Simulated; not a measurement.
Input structure:

```xyz
12
Lattice="4.0510 0.0000 0.0000 0.0000 6.4294 0.0000 -2.9325 0.0000 9.6461" Properties=species:S:1:pos:R:3 pbc="T T T"
Ce   -2.2108    4.4039    8.3202
Ce    3.3294    2.0255    1.3259
Ce    1.8631    1.1892    6.1490
Ce   -0.7446    5.2401    3.4971
P     1.2079    0.9295    3.1519
P    -0.0894    5.4998    6.4943
P     1.1976    4.0673    5.3172
P    -1.5453    0.8526    9.1520
P    -0.2583    2.2852    7.9749
P     2.6638    5.5768    0.4942
P    -0.0790    2.3621    4.3289
P     1.3768    4.1442    1.6712
```

### Work out the structure from the coordinates.

The formula is CeP₂. It belongs to space group P2_1/c (No. 14) and has a primitive monoclinic lattice. Content of the cell: 4 Ce, 8 P (Z = 4). Around each Ce lie nine P at 2.87 to 3.09 Å. P takes two kinds of site: 4e with five Ce and one P in a distorted trigonal prismatic arrangement (2.87 to 3.08 Å to Ce, 2.26 Å to P); 4e with four Ce and two P (2.91 to 3.09 Å to Ce, 2.26 to 2.35 Å to P). The bonds build a three-dimensional framework.

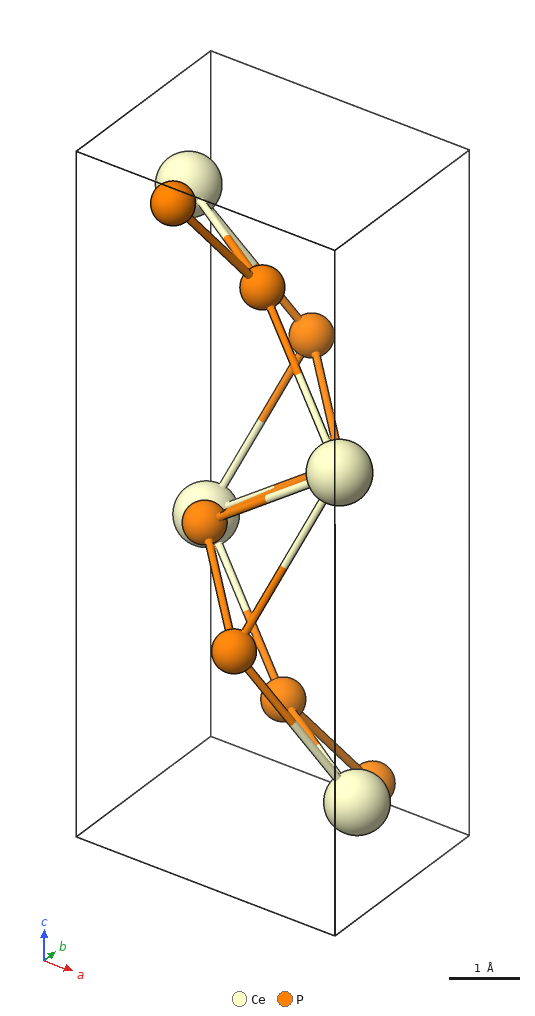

We look at a ball-and-stick model of the crystal slightly off an axis. The edges of the conventional unit cell are marked. Colours: cerium light yellow, phosphorus orange.

The structure was taken from a structure listed in the Materials Project. It was relaxed at fixed volume with DFT PBE, scalar-relativistic, plane waves, PAW.

The PBE fixed-volume relaxation behind this (12 atoms in its input) took 69 s (wall time) on 4 threads of Intel Xeon at 2.8 GHz (Skylake/Cascade Lake), with a peak memory of 1.3 GiB. The command was `dft run input.yaml --threads 4 --pin off --max-ram 8192MiB --backend cpu --events-out ev --progress --plain --runs-dir out`. The host was shared with other jobs. The program was a development build.
